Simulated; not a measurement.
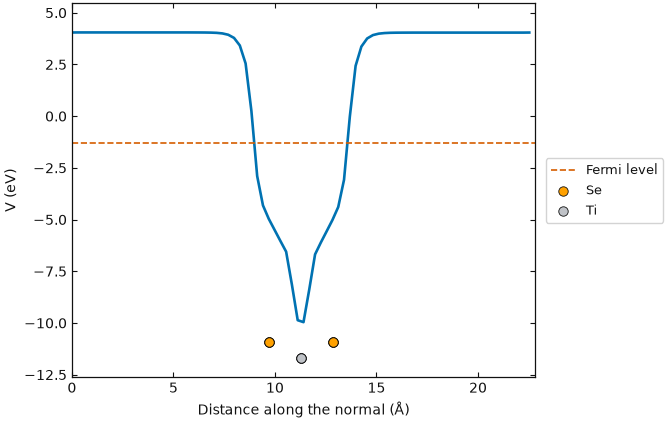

Plane-averaged electrostatic potential energy of an electron across the slab; circles at the bottom mark the heights of the atoms. System: a (001) slab cut from TiSe2 (P-3m1), ended by Se planes, 12 atoms in the cell, the slab at its places in the relaxed adsorbed structure. Method: DFT PBE+D3(BJ), scalar-relativistic, plane waves, PAW, no spin polarisation, 3×3×1 k mesh, 420 eV cutoff.

The work function is 5.33 eV, the same on both faces. The two vacuum levels agree, so the slab has no net dipole along its normal. The outermost atoms are 3.1 Å apart, which leaves 19.7 Å of vacuum in a cell 22.8 Å high.

The PBE+D3(BJ) single point behind this took 4.2 s (wall time) on 4 threads of Intel Xeon Platinum 8488C (Sapphire Rapids). Shared host; development build.
